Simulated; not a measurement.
Start from this file.

```xyz
8
Lattice="3.1302 0.0000 0.0000 -1.5651 2.7109 0.0000 0.0000 0.0000 12.0360" Properties=species:S:1:pos:R:3 pbc="T T T"
Al    1.5651    0.9036    6.5697
Al    1.5651    0.9036    1.5517
Al    0.0000    1.8072    9.0787
Al    0.0000    1.8072    4.0607
N     1.5651    0.9036    8.4843
N     1.5651    0.9036    3.4663
N     0.0000    1.8072    0.9573
N     0.0000    1.8072    5.9753
```

Work out the structure from the coordinates.

Answer. Its composition is AlN. The atoms follow space group P3m1 (No. 156); the Bravais lattice is primitive hexagonal. The cell has 8 atoms, namely 4 Al, 4 N. Coordination numbers (contacts within bonding distance): Al 3 to 4 (mean 3.8) and N 3 to 4 (mean 3.8). The contacts within bonding distance build AlN layers parallel to (001).

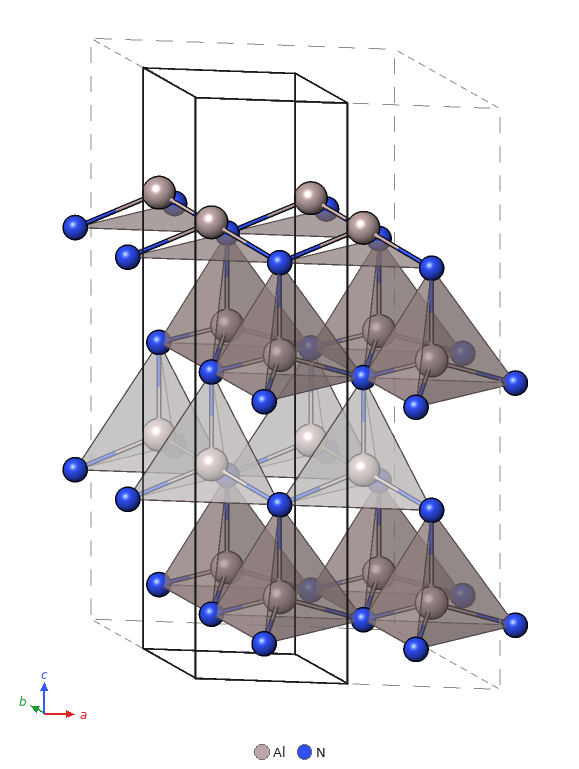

Polyhedral representation of a periodic structure, projected slightly off an axis. A 2×2×1 array of cells is drawn; the conventional unit cell has the solid edges. Some atoms of the next cells are drawn as well.

Provenance: a structure as deposited in the Crystallography Open Database. The crystal was then opened or pressed together across a cut. It went into a calculation with the program.

At this level of theory the run's own cell isn't at rest (forces up to 2.4 eV/Å), so its distances can differ from those at equilibrium, the more so the softer the solid.

Timing: a run of the PBE single point behind this (8 atoms in its input) took 2 s on 2 threads of Intel Xeon Platinum 8581C (Emerald Rapids), with a peak memory of 0.4 GiB. Launch command: `dft run input.yaml --threads 2 --pin off --max-ram 5120MiB --backend cpu --events-out ev --progress --plain --runs-dir out`. The host was shared with other jobs. The program was a development build.
